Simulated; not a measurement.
Run report: Al, single-point calculation

The run: single-point calculation of Al (R-3m, 1 atom in the cell). Method and program: DFT PBEsol, scalar-relativistic, plane waves, PAW, no spin polarisation.

The structure derives from a Materials Project entry. It belongs to a series of runs on one base structure; here: ratio of the length along [111] to the lengths across it x 1.7, volume and fractional coordinates fixed. Figures and captions count atoms from 1; the log counts them from 0 in places.

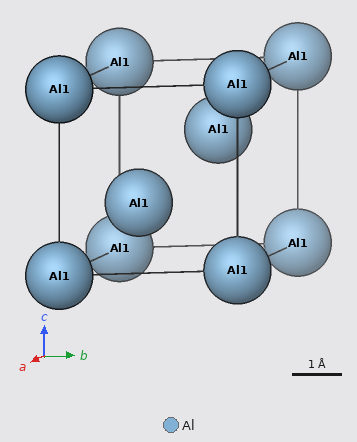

**Figure 1.** The structure (spheres-only view of the cell 3 times as large as that of the calculation, set on its symmetry axes, seen slightly off an axis; atoms are numbered from 1 in the order of the input). An atom can appear more than once, as a periodic image.

**Input file**
```yaml
crystal:
  lattice:
    - [-1.0221629741, 1.6443491322, 1.6443491322]
    - [1.6443491322, -1.0221629741, 1.6443491322]
    - [1.6443491322, 1.6443491322, -1.0221629741]
  atoms:
    - { symbol: Al, position: [0.0, 0.0, 0.0] }
basis:
  ecutwfc: 420
kpoints:
  mp_grid: { grid: [24, 24, 24] }
hamiltonian:
  xc: pbesol
scf:
  occupations: { method: gaussian, width: 0.15 }
output:
  forces: true
  stress: true
  eigenvalues: true
  write_density: true
  write_potential: true
  elf: true
  volumetric_format: npy
```

Run on 1 thread of Intel Xeon @ 2.70GHz, 189 GiB of memory available, shared host.

Command:
```bash
dft run input.yaml --threads 1 --pin off --max-ram 2560MiB --backend cpu --events-out ev --progress --plain --runs-dir out
```

**Log**
```
Engine: dft, x86_64-unknown-linux-gnu
Pseudopotentials: kind: paw
Pseudopotential: Al, paw, valence charge 3, recommended cutoff 420 eV (normal), Al.paw
Functional definition: PBEsol
  exchange = pbesol_x
  correlation = pbesol_c
Crystal: 1 atoms, lattice volume = 16.116 Å³
Basis set: ecut = 420 eV, 311 PW (Γ), exchange–correlation on 36×36×36 points (8 copies of the dense FFT grid, shifted against one another)
Bands: 6, of which v1, the nominal top of the filled ones, is band 2 counted from 1 (1 counted from 0)
Symmetry: 12 space group operations
Space group: R-3m (ITA 166), of the structure as read, at distance tolerance 2.5e-5 Å
k-points: 1313 of 13824
Non-local potential: Al, projectors of the file, l = 0: 2, l = 1: 2, l = 2: 1
PAW form: soft (Blöchl's): semilocal exchange-correlation on the pseudo side does not see the compensation charge
PAW frozen core: Al, regenerated for the run's functional, and the local potential with it (the file was generated under x = pbe(κ = 0.804, μ = 0.2195149727645171), c = pbe(β = 0.06672455060314922))
PAW one-centre angular grid: Al, 110 points (default); XC on 64 Gauss nodes
Initial density: superposition of atomic densities (neutral atoms: chi_scale 0, normalization atom), corrected by the library's trained network
Initial wavefunctions: pseudopotential atomic-orbital guess
Functional: x = pbesol(κ = 0.804, μ = 0.12345679012345678), c = pbesol(β = 0.046)
SCF iter   1: F=—  HF=-524.038052 eV  |F-HF|=—  |Δ(HF+E_count)|=         —  Δρ=1.28e-3  dr2=2.74e-4  ethr=1.77e-3  ⟨swp⟩=4.7  Hψ=69055  notcnv=0
preconditioner: auto → none  [metal: Δε(μ)=0.003 eV  Ē_g=13.568 eV  σ=0.150 eV  W_gap=0.01  n_scr=0 (ndim 8)  ℏωp=16.0 eV  f_vac=0.000  D(μ)=0.41/eV (n_scr^D=0)]
SCF iter   2: F=—  HF=-524.037978 eV  |F-HF|=—  |Δ(HF+E_count)|=   7.35e-5  Δρ=5.88e-4  dr2=5.30e-5  ethr=9.15e-6  ⟨swp⟩=1.2  Hψ=18743  notcnv=0
SCF iter   3: F=—  HF=-524.037990 eV  |F-HF|=—  |Δ(HF+E_count)|=   1.22e-5  Δρ=3.97e-5  dr2=1.32e-7  ethr=1.77e-6  ⟨swp⟩=2.0  Hψ=9678  notcnv=0
iter 4 did not close the SCF: its close was put off for the readings that it lacked (scf_convergence_deferred on its scf_iter line)
SCF iter   4: F=-524.037990 eV  HF=-524.037990 eV  |F-HF|=2.33e-9  |Δ(HF+E_count)|=   5.09e-8  Δρ=5.35e-6  dr2=5.31e-9  ethr=4.38e-9  ⟨swp⟩=2.0  Hψ=9618  notcnv=0
iter 5 did not close the SCF: its close was put off for the readings that it lacked (scf_convergence_deferred on its scf_iter line)
SCF iter   5: F=-524.037990 eV  HF=-524.037990 eV  |F-HF|=2.00e-11  |Δ(HF+E_count)|=   1.86e-9  Δρ=7.13e-7  dr2=7.05e-11  ethr=1.77e-10  ⟨swp⟩=1.9  Hψ=9450  notcnv=0
SCF iter   6: F=-524.037990 eV  HF=-524.037990 eV  |F-HF|=1.14e-13  |Δ(HF+E_count)|=  1.39e-11  Δρ=2.81e-8  dr2=1.02e-13  ethr=2.35e-12  ⟨swp⟩=3.7  Hψ=30491  notcnv=0
SCF 1 converged in 6 iterations: F = -524.037990 eV  dr2 = 1.02e-13
  greatest PAW one-centre occupation: 0.494 electrons in one spin orbital (limit 2), on the Al atom at site 0 (counted from 0), in its partial waves of l = 0
```

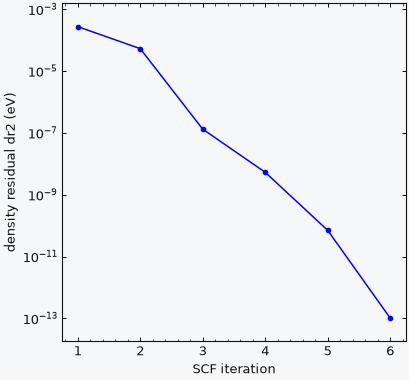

**Figure 2.** Convergence of the self-consistent field: density residual dr2 against the SCF iteration. The residual falls at every step.

```
SCF converged after 6 iterations
Free energy (F): -524.037990 eV
Harris-Foulkes:  -524.037990 eV  (|F-HF|=1.14e-13)
Internal energy: -524.033395 eV  (E = F + TS)
E sigma→0 (E₀):  -524.035692 eV
Entropy (-TS):   -0.004596 eV (-4.596 meV/atom)
Fermi energy:    7.851314 eV
--- Per-component energies (eV) ---
  E_band       = 10.478251
  E_kinetic    = 23.850296
  E_local      = 8.103564  (includes V_loc(G=0)·N_el)
  E_nonlocal   = 11.534104
  E_hartree    = 0.268044
  E_xc         = -39.743516
  E_vxc        = -29.540776  (∫ρ·V_xc dr)
  E_paw        = -455.133476  (= ΣΔE_a)
  E_vpaw       = -4.005022  (= ΣTr[D̂ρ^β])
  E_aug_tail   = -0.000003  (compensation charges beyond the density's cutoff)
  E_ewald      = -72.931547
  E_core_change = 0.019139  (= ΣΔE_core)
  E_smearing   = -0.004596  (= −TS)
  E_closure    = 0.000000  (closes the sum)
  Σ components = -524.037990   (vs F -524.037990, Δ=0.00e0)
--- Forces (eV/Å), atoms counted from 1 ---
  atom   1  Al     0.00000000     0.00000000    -0.00000000
  max |Σ_I F_I| component: 1.93e-34 eV/Å
--- Stress (GPa, compression-positive) ---
       16.846066      -3.361075      -3.361075
       -3.361075      16.846066      -3.361075
       -3.361075      -3.361075      16.846066
  P = ⅓ Tr σ = 16.8461 GPa (168.461 kbar)
--- Band table (eV; the first three rows and the last of 1313) ---
  k-point 0: bands = ["-3.2380", "16.4888", "16.4888", "18.5140", "19.0398", "19.0398"]
  k-point 1: bands = ["-3.1975", "15.8411", "16.5077", "18.6087", "19.0869", "19.5369"]
  k-point 2: bands = ["-3.0759", "14.6119", "16.5649", "18.7012", "19.2269", "20.5014"]
  k-point 1312: bands = ["10.3888", "10.3888", "12.3859", "12.3859", "12.7865", "14.5910"]
```

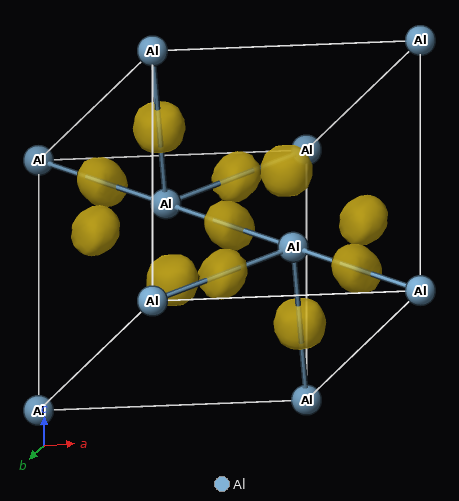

**Figure 3.** Isosurface of the electron localisation function at 0.75 (yellow), seen at an oblique angle. Only the valence region is drawn (cores and ρ < 0.01 e/Å³ removed). Sticks mark near contacts. The outline is the cell set on symmetry axes. Along the contacts the grid gives the following. Al–Al (2.54 Å): the ELF peaks at about 0.80 between the atoms, which marks a shared electron pair. In a PAW calculation such maps are meaningful between the atoms, not at the nuclei.

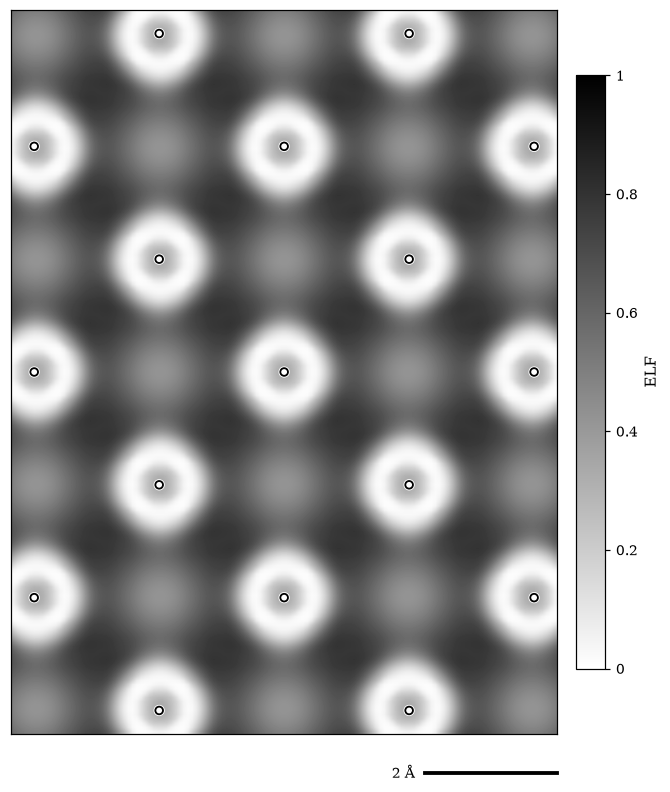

**Figure 4.** Electron localisation function on the (011̄) plane of the conventional cell. Circles mark the nuclei in the plane (Al). The section cuts through Al sites.

**Key numbers**

```tsv
quantity	value
outcome	converged
space group (tolerance 0.01 Å)	R-3m (166)
electrons treated	3
free energy	−524.0380 eV
Fermi energy	7.851 eV
gap on the k-point mesh	none (metallic)
pressure	16.85 GPa
largest force (length of the vector)	under 0.001 eV/Å
wall time	11 s
peak memory	0.47 GiB
```

**Notes**

The cell is under a pressure of 16.8 GPa at this level, so it is not at its volume of zero pressure.
